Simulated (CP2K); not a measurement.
## A series of single points on IrPt

System: IrPt (2 atoms in the cell).
Method: Kohn-Sham DFT of a periodic cell, PBEsol, GTH-PBE with UZH-TZVP basis, no spin polarisation (CP2K 2026.2).

The 6 runs differ only in the geometry, by an even scaling of the cell at fixed fractional positions. The structure derives from a Materials Project entry.

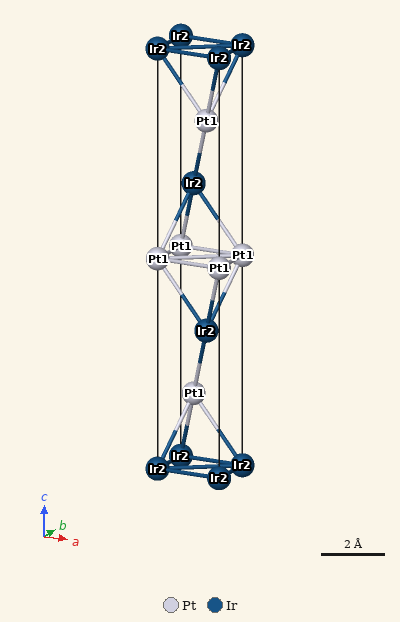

Figure 1. The structure of run 4 (ball-and-stick view of the cell 3 times as large as that of the calculation, set on its symmetry axes, seen slightly off an axis; atoms are numbered from 1 in the order of the input). An atom can appear more than once, as a periodic image.

**Input of run 4**
```
&GLOBAL
  PROJECT irpt_eos
  RUN_TYPE ENERGY_FORCE
  PRINT_LEVEL LOW
&END GLOBAL
&FORCE_EVAL
  METHOD QS
  STRESS_TENSOR ANALYTICAL
  &DFT
    BASIS_SET_FILE_NAME BASIS_MOLOPT_UZH
    POTENTIAL_FILE_NAME POTENTIAL_UZH
    WFN_RESTART_FILE_NAME previous-RESTART.kp
    &MGRID
      CUTOFF 450
      REL_CUTOFF 60
      NGRIDS 5
    &END MGRID
    &QS
      METHOD GPW
      EPS_DEFAULT 1.0E-10
    &END QS
    &KPOINTS
      SCHEME MONKHORST-PACK 11 11 11
      GAMMA_CENTERED T
      SYMMETRY T
      SYMMETRY_BACKEND SPGLIB
    &END KPOINTS
    &SCF
      SCF_GUESS RESTART
      EPS_SCF 1.0E-6
      MAX_SCF 100
      ADDED_MOS 16
      CHOLESKY OFF
      EPS_EIGVAL 1.0E-7
      &DIAGONALIZATION ON
        ALGORITHM STANDARD
      &END DIAGONALIZATION
      &MIXING ON
        METHOD BROYDEN_MIXING
        ALPHA 0.4
        BETA 1.5
        NBUFFER 8
      &END MIXING
      &SMEAR ON
        METHOD FERMI_DIRAC
        ELECTRONIC_TEMPERATURE [K] 580.226
      &END SMEAR
    &END SCF
    &XC
      &XC_FUNCTIONAL
        &GGA_X_PBE_SOL
        &END GGA_X_PBE_SOL
        &GGA_C_PBE_SOL
        &END GGA_C_PBE_SOL
      &END XC_FUNCTIONAL
    &END XC
    &PRINT
      &KPOINTS ON
      &END KPOINTS
      &MULLIKEN ON
      &END MULLIKEN
      &MO ON
        ENERGIES T
        OCCUPATION_NUMBERS T
        &EACH
          QS_SCF 0
        &END EACH
        ADD_LAST NUMERIC
      &END MO
    &END PRINT
  &END DFT
  &SUBSYS
    &CELL
      ABC 4.8099717296 4.8099717296 4.8099717297
      ALPHA_BETA_GAMMA 33.8840983159 33.8840983167 33.8840983161
      PERIODIC XYZ
    &END CELL
    &COORD
      Pt  6.3980658960 1.9490111439 1.1949403656
      Ir  0.0000000000 0.0000000000 0.0000000000
    &END COORD
    &KIND Pt
      BASIS_SET TZVP-MOLOPT-PBE-GTH-q18
      POTENTIAL GTH-PBE-q18
    &END KIND
    &KIND Ir
      BASIS_SET TZVP-MOLOPT-PBE-GTH-q17
      POTENTIAL GTH-PBE-q17
    &END KIND
    &PRINT
      &ATOMIC_COORDINATES ON
      &END ATOMIC_COORDINATES
      &CELL ON
      &END CELL
    &END PRINT
  &END SUBSYS
  &PRINT
    &FORCES ON
    &END FORCES
    &STRESS_TENSOR ON
    &END STRESS_TENSOR
  &END PRINT
&END FORCE_EVAL
```

Command:
```bash
OMP_NUM_THREADS=1 cp2k.psmp -i irpt_eos.inp -o irpt_eos.out
```

Lattice vectors (Å) and fractional positions of run 4:
```
   4.809972    0.000000    0.000000
   3.993080    2.681630    0.000000
   3.993080    1.216392    2.389881
Pt  0.500000  0.500000  0.500000
Ir  0.000000  0.000000  0.000000
```

Run 2 has the same physical settings and fractional positions; its lattice vectors (Å) are:
```
   4.713746    0.000000    0.000000
   3.913197    2.627983    0.000000
   3.913197    1.192058    2.342070
```

**Results, with one run withheld**

| run | volume per atom (Å³) | free energy per atom, from the lowest run given (meV) | pressure (GPa) |
| --- | --- | --- | --- |
| 1 | 14.204 | 2.86 | 8.26 |
| 2 | 14.506 | ? | ? |
| 3 | 14.809 | 0.00 | −6.12 |
| 4 | 15.413 | 44.93 | −17.22 |
| 5 | 15.715 | 81.79 | −21.76 |
| 6 | 16.017 | 126.66 | −25.73 |

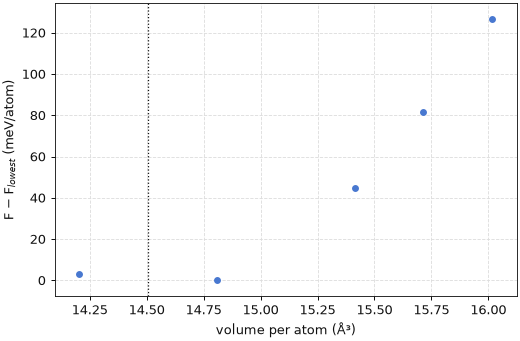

Figure 2. Free energy per atom of the runs given; the dotted line marks run 2.

What should run 2 give?

A cubic polynomial in V^(−2/3) (the Birch–Murnaghan form), fitted to the 5 runs given, misses them by at most 0.01 meV per atom. With x = V^(−2/3) − 0.16291 Å⁻², it reads F = 25.086 − 12047 x + 1.167e+06 x² + 4.5238e+06 x³ (meV per atom). At run 2 it gives −5.36 meV per atom, and the run itself gives −5.34. The slope of the fit gives a pressure −dF/dV of 0.61 GPa there, and the run prints 0.61 GPa. The fit has its minimum at 14.532 Å³ per atom, where V d²F/dV² gives 341 GPa. Cell shape and fractional positions are held, so this is the stiffness under even scaling; the relaxed bulk modulus wasn't computed.

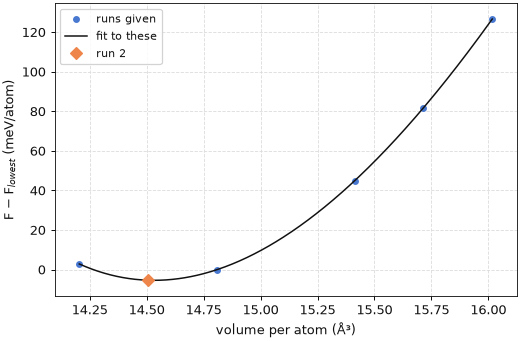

Figure 3. The fit and the withheld run.

**Some lines of the output (run 2)**
```
[...]
 CELL| Volume [angstrom^3]:                                            29.012736
 CELL_REF| Volume [angstrom^3]:                                        29.012736
                        Smear method:                                FERMI_DIRAC
  Step     Update method      Time    Convergence         Total energy    Change
  Fermi energy:                                                 0.63601299827342
  Total energy:                                              -225.16297963957786
  Total energy (extrapolated to T->0):                       -225.16250207864667
 MO| E(Fermi):            0.636013 a.u.         17.306794 eV
 MO| Band gap:            0.042808 a.u.          1.164864 eV
 MO| Band gap:            0.046203 a.u.          1.257253 eV
 MO| Band gap:            0.040088 a.u.          1.090853 eV
```

Notes: Spin–orbit coupling is left out, which matters for Ir and Pt.

Cost: 6 timed runs behind this (PBEsol single point; inputs of 2 atoms) took 3.8 to 4.5 min of wall time each (median 4 min), on one thread of Intel Xeon 6975P-C (Granite Rapids). The hosts were shared with other jobs.
